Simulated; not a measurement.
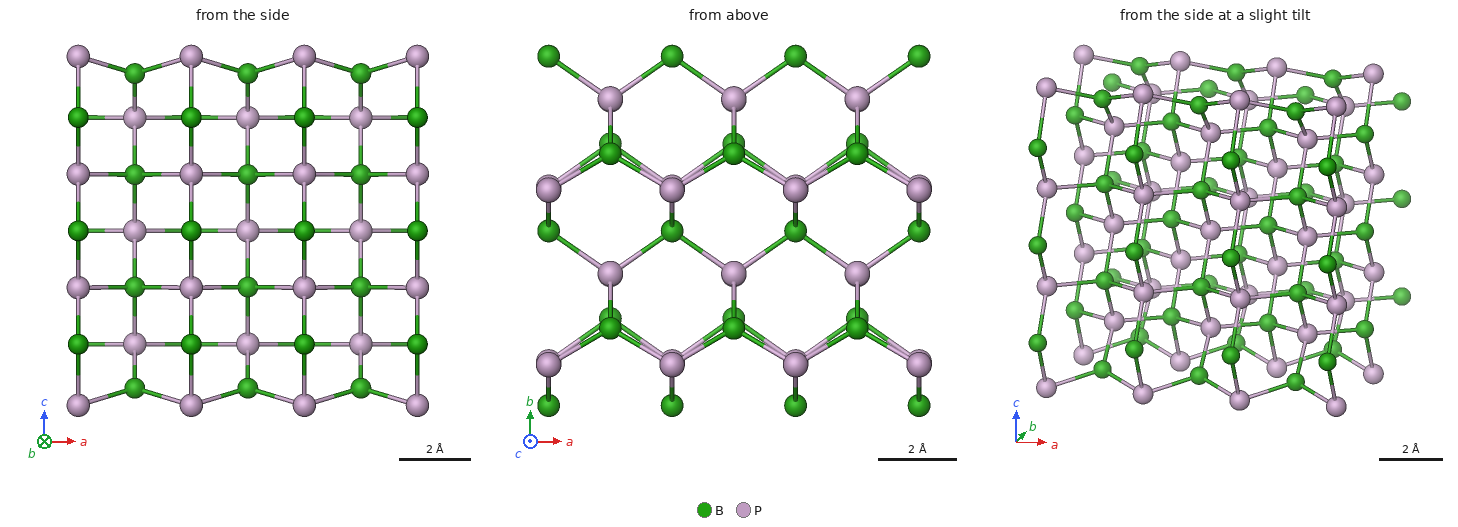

A ball-and-stick picture of a periodic slab, seen from the side, from above and from the side at a slight tilt. The surface normal points up in side views; the vacuum is left out. 3×2 cells are drawn in the plane, with atoms at the edges repeated.

The cell holds 7 B, 7 P. The slab was cut from bulk BP (F-43m).

What is its extent along the surface normal?

Answer. About 10 Å from the lowest to the highest atom.

Which lattice plane is parallel to the surface?

Answer. (1 1 0).

Results below were computed with DFT PBEsol, scalar-relativistic, plane waves, PAW; the settings were a basis cut at 420 eV, 8×6×1 k-mesh, Gaussian smearing of 0.05 eV, no spin polarisation.

Where are the valence and conduction edges, measured from the vacuum above the top face?

Answer. The valence edge lies 5.54 eV below it (ionisation potential) and the conduction edge 5.42 eV (electron affinity). These are Kohn-Sham band edges, only estimates of the true removal and addition energies, and on cut faces they can belong to dangling-bond states in place of the bulk bands.

The structure comes from a structure based on an entry of the Crystallography Open Database, from which, or from its relaxed cell, a slab was cut. The atoms were relaxed in a fixed cell with DFT PBEsol, scalar-relativistic, plane waves, PAW.

A run of the PBEsol relaxation behind this (14 atoms in its input) took 4.7 min of wall time on one thread of Arm Neoverse V1, with a peak memory of 0.58 GiB. Command: `dft run input.yaml --threads 1 --pin off --max-ram 2560MiB --backend cpu --events-out ev --progress --plain --runs-dir out`. The host was shared with other jobs. The program was a development build.
